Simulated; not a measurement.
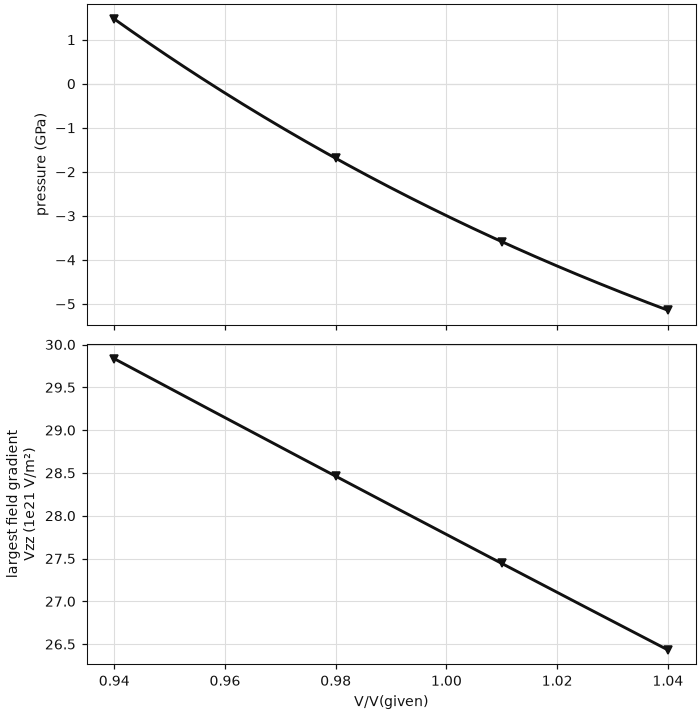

The figure shows the pressure and largest field gradient Vzz against V/V(given) for LaHg₂, space group P6/mmm (No. 191).

The given structure:
```
CELL_PARAMETERS angstrom
4.95800 0.00000 0.00000
-2.47900 4.29380 0.00000
0.00000 0.00000 3.64000
ATOMIC_POSITIONS crystal
La 0.00000 0.00000 0.00000
Hg 0.33333 0.66667 0.50000
Hg 0.66667 0.33333 0.50000
```

Method: periodic Kohn-Sham DFT of a crystal at fixed atoms, scaled to the stated factor times the given cell; pressure positive in compression. Level: LDA, no spin-orbit coupling.

method all-electron PAW; relativity scalar; k mesh 8×8×9; occupations Fermi–Dirac; smearing width 0.08 eV; nucleus Gaussian.

V(given) is 25.83 Å³/atom.

> Read off the course of the pressure.

It falls from 1.471 GPa at V/V(given) 0.94 to −5.142 GPa at 1.04, and changes sign near 0.96.

> What does the largest field gradient Vzz do across the range?

It falls from 29.835 1e21 V/m² at V/V(given) 0.94 to 26.433 1e21 V/m² at 1.04.

Keep in mind: field gradient without spin-orbit coupling on heavy atoms; no gap: field gradients move with the k mesh; no spin-orbit coupling on heavy atoms; the atomic fractions, and in a volume scan the shape, are frozen while scaling, which makes layered, chain and framework solids too stiff.

Cost: 4 timed runs behind this (inputs of 3 atoms) needed 19 to 21 s of wall time each, on one thread of Arm Neoverse V1. Launch command: `dft run input.yaml --threads 1 --pin off --max-ram 4096MiB --backend cpu --events-out ev --progress --plain --runs-dir out`. The hosts were shared, so the times are rough. The program was a development build.
